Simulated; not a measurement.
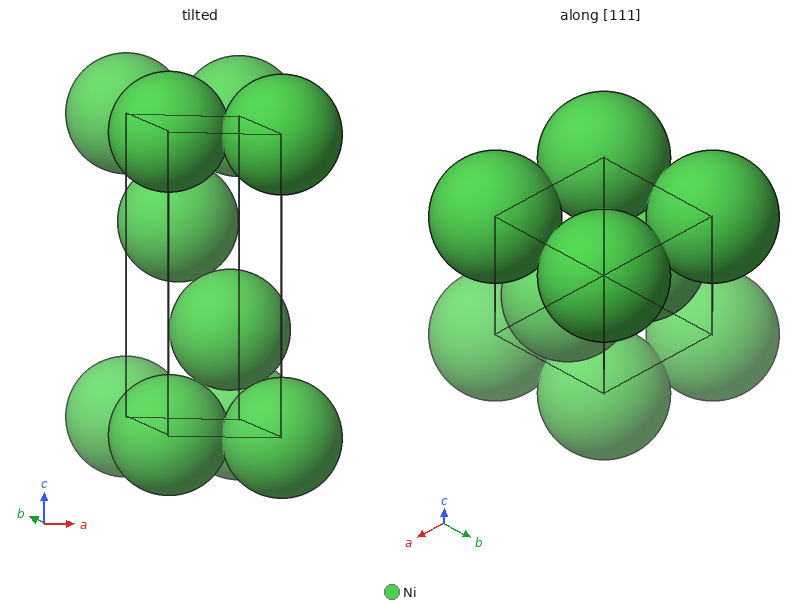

View slightly off an axis and along [111], drawn as a space-filling model. The conventional unit cell is drawn as a box. Cell: a = 2.313 Å, b = 2.313 Å, c = 6.246 Å, α = 90.00°, β = 90.00°, γ = 120.00°.

In words:

- The element is nickel.
- Its lattice is rhombohedral (trigonal R), its space group R-3m (No. 166).
- The cell holds three atoms.
- The coordination shell of Ni holds twelve Ni in a distorted cuboctahedral arrangement at about 2.3 to 2.5 Å.

Provenance: a structure based on an entry of the Materials Project. The cell was then strained or its atoms displaced on purpose. A calculation with the program used it as input.

At this level of theory the cell isn't at rest (compressed, at 27 GPa), so its distances can differ from those at equilibrium, the more so the softer the solid.

Run time: the r2SCAN single point behind this (3 atoms in its input) needed 68 s of wall time on 8 threads of Intel Xeon at 2.5 GHz (Skylake/Cascade Lake), with a peak memory of 1.1 GiB. The host was shared, so the time is rough. The program was a development build.
